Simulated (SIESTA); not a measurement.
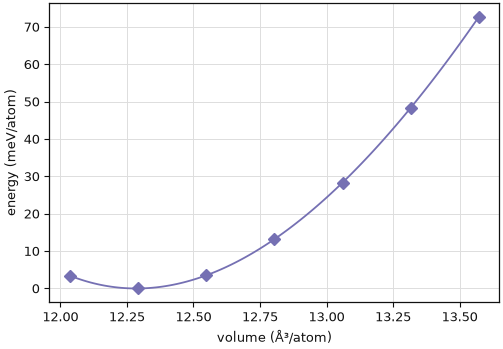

The plot gives the computed energy against volume for CoSi₂, space group Fm-3m (No. 225).

Starting cell:
```cif
data_structure
_symmetry_space_group_name_H-M 'P 1'
_symmetry_Int_Tables_number 1
_cell_length_a 3.7873
_cell_length_b 3.7873
_cell_length_c 3.7873
_cell_angle_alpha 60.000
_cell_angle_beta 60.000
_cell_angle_gamma 60.000
_cell_volume 38.41
loop_
_atom_site_label
_atom_site_type_symbol
_atom_site_fract_x
_atom_site_fract_y
_atom_site_fract_z
_atom_site_occupancy
Co1 Co 0.00000 0.00000 0.00000 1
Si1 Si 0.75000 0.75000 0.75000 1
Si2 Si 0.25000 0.25000 0.25000 1
```

How it was computed, with SIESTA 5.4.2: DFT in numerical atomic orbitals with pseudopotentials, collinear spins; energies at scaled volumes of the given cell, shape and fractions fixed, counted from the fit's minimum, third-order Birch-Murnaghan fit. Level: LDA, collinear spin.

k mesh 7×7×7; occupations Fermi–Dirac; smearing width 0.05 eV; potentials PseudoDojo 0.4 standard, converted to PSML, two zetas on semicore shells; program settings basis DZP, mesh cutoff 800 Ry.

This calculation gives: equilibrium volume 12.29 Å³/atom and bulk modulus 208 GPa.

Now the level changes from LDA to PBEsol. The second calculation uses k mesh 9×9×9. Predict the effect.

The equilibrium volume rises from 12.29 to 12.58 Å³/atom (+2.4 %) and the bulk modulus falls from 208 to 199 GPa (−4.3 %).

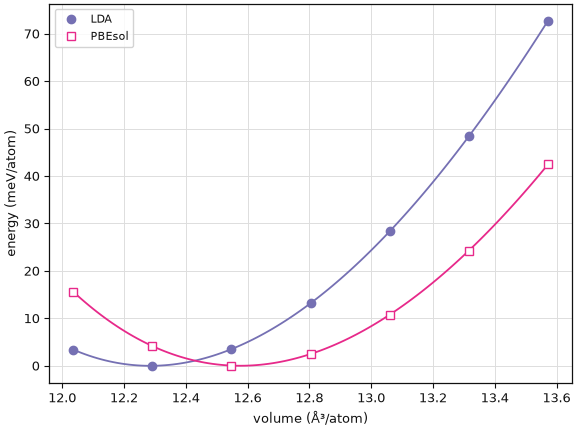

The two results together.

For both, limits of the calculation: mulliken charges mean little with such far-reaching orbitals; short basis over semicore shells.

V0 and the bulk modulus come from third-order Birch–Murnaghan fits.

Wall times with 3 atoms in the input, where recorded: LDA single point (6 runs), 2.3 to 2.8 min each; PBEsol single point (7 runs), 2.4 to 3 min each; LDA equation of state, 19 min; PBEsol equation of state, 19 min. They ran on one thread of Arm Neoverse V2 or Intel Xeon 6975P-C (Granite Rapids). This isn't a like-for-like benchmark. The hosts were shared, so the times are rough.
